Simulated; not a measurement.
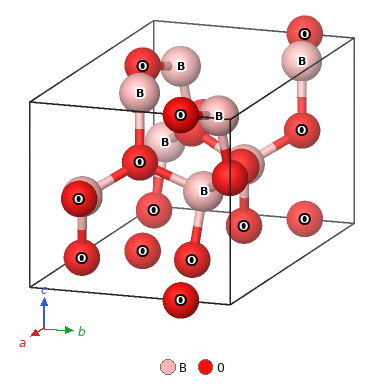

System: B₂O₃, space group Cmc2_1 (No. 36). The picture shows the conventional cell.

Input of the run:
```
crystal:
  lattice:
    - [3.8839051227, -2.2884693456, 0.0]
    - [3.8839051227, 2.2884693456, 0.0]
    - [0.0, 0.0, 4.0973765638]
  atoms:
    - { symbol: B, position: [0.9942948859, 0.6753288054, 0.5676728383] }
    - { symbol: B, position: [0.0057051141, 0.3246711946, 0.0676728383] }
    - { symbol: B, position: [0.6753288054, 0.9942948859, 0.0676728383] }
    - { symbol: B, position: [0.3246711946, 0.0057051141, 0.5676728383] }
    - { symbol: O, position: [0.2461518334, 0.7538481666, 0.4991923765] }
    - { symbol: O, position: [0.7538481666, 0.2461518334, -0.0008076235] }
    - { symbol: O, position: [0.0784562203, 0.3393872627, 0.4190309734] }
    - { symbol: O, position: [0.9215437797, 0.6606127373, 0.9190309734] }
    - { symbol: O, position: [0.3393872627, 0.0784562203, 0.9190309734] }
    - { symbol: O, position: [0.6606127373, 0.9215437797, 0.4190309734] }
basis:
  ecutwfc: 420
kpoints:
  mp_grid: { grid: [6, 6, 6] }
hamiltonian:
  xc: lda
scf:
  occupations: { method: fixed }
output:
  eigenvalues: true
phonons:
  method: dfpt
  dielectric: true
  rigid_motions: translations
  eigenvectors: true
```

Command:
```bash
dft run input.yaml --threads 2 --pin off --max-ram 6144MiB --backend cpu --events-out ev --progress --plain --runs-dir out
```

Calculation: infrared-active and silent optical phonons at the zone centre of an insulator with atoms at rest in the given cell, intensity summed over the level, zero macroscopic field, imaginary frequencies are negative; PAW. Level: LDA, no spin polarisation.

- wave cutoff: 420 eV
- k mesh: 6×6×6
- occupations: fixed
- pressure: 0 GPa

Predict the infrared spectrum of the zone-centre phonons.

The strongest infrared line is at 874.1 cm⁻¹, followed by 895.1 (99 % of it), 1267.0 (83 % of it) and 1006.2 (42 % of it).

```json
{"frequency (cm⁻¹)": "284.8", "infrared ((D/Å)²/amu)": "0.013"}
{"frequency (cm⁻¹)": "292.4", "infrared ((D/Å)²/amu)": "0.258"}
{"frequency (cm⁻¹)": "326.5", "infrared ((D/Å)²/amu)": "0.379"}
{"frequency (cm⁻¹)": "379.1", "infrared ((D/Å)²/amu)": "0"}
{"frequency (cm⁻¹)": "445.9", "infrared ((D/Å)²/amu)": "0.03"}
{"frequency (cm⁻¹)": "516.5", "infrared ((D/Å)²/amu)": "2.75"}
{"frequency (cm⁻¹)": "550.0", "infrared ((D/Å)²/amu)": "0"}
{"frequency (cm⁻¹)": "581.0", "infrared ((D/Å)²/amu)": "0.571"}
{"frequency (cm⁻¹)": "587.2", "infrared ((D/Å)²/amu)": "5.19"}
{"frequency (cm⁻¹)": "675.0", "infrared ((D/Å)²/amu)": "0"}
{"frequency (cm⁻¹)": "705.1", "infrared ((D/Å)²/amu)": "9.8"}
{"frequency (cm⁻¹)": "714.2", "infrared ((D/Å)²/amu)": "1.45"}
{"frequency (cm⁻¹)": "798.8", "infrared ((D/Å)²/amu)": "3.95"}
{"frequency (cm⁻¹)": "830.1", "infrared ((D/Å)²/amu)": "0"}
{"frequency (cm⁻¹)": "832.7", "infrared ((D/Å)²/amu)": "0.032"}
{"frequency (cm⁻¹)": "874.1", "infrared ((D/Å)²/amu)": "64"}
{"frequency (cm⁻¹)": "876.5", "infrared ((D/Å)²/amu)": "0"}
{"frequency (cm⁻¹)": "887.3", "infrared ((D/Å)²/amu)": "18.5"}
{"frequency (cm⁻¹)": "895.1", "infrared ((D/Å)²/amu)": "63.1"}
{"frequency (cm⁻¹)": "922.9", "infrared ((D/Å)²/amu)": "0.266"}
{"frequency (cm⁻¹)": "969.7", "infrared ((D/Å)²/amu)": "0"}
{"frequency (cm⁻¹)": "1006.2", "infrared ((D/Å)²/amu)": "26.9"}
{"frequency (cm⁻¹)": "1058.4", "infrared ((D/Å)²/amu)": "0.053"}
{"frequency (cm⁻¹)": "1123.9", "infrared ((D/Å)²/amu)": "3.67"}
{"frequency (cm⁻¹)": "1197.4", "infrared ((D/Å)²/amu)": "4.77"}
{"frequency (cm⁻¹)": "1267.0", "infrared ((D/Å)²/amu)": "52.9"}
{"frequency (cm⁻¹)": "1267.1", "infrared ((D/Å)²/amu)": "0"}
```

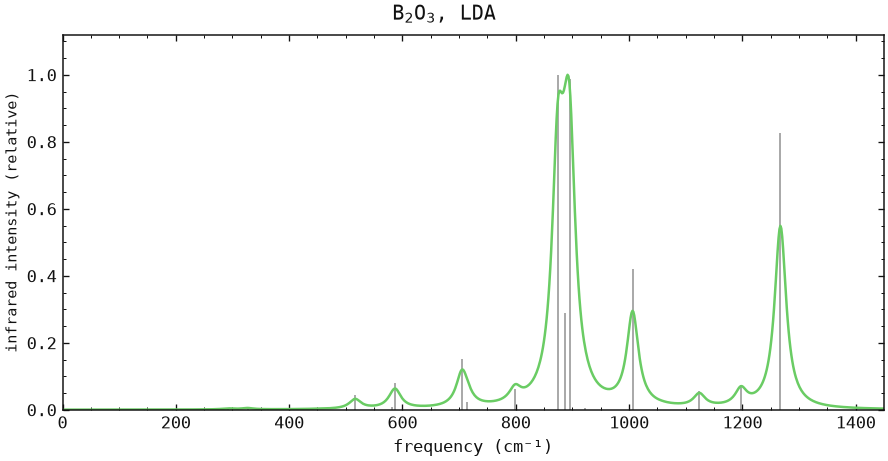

Lines are broadened by Lorentzians of 25 cm⁻¹ full width; the spectrum is scaled to its strongest line. These are zero-field (TO) frequencies; inactive modes don't show.

Timing: the LDA phonon run behind this took 6 min (wall time) on 2 threads of Intel Xeon at 2.5 GHz (Skylake/Cascade Lake), with a peak memory of 1.3 GiB. The host was shared, so the time is rough. The program was a development build.
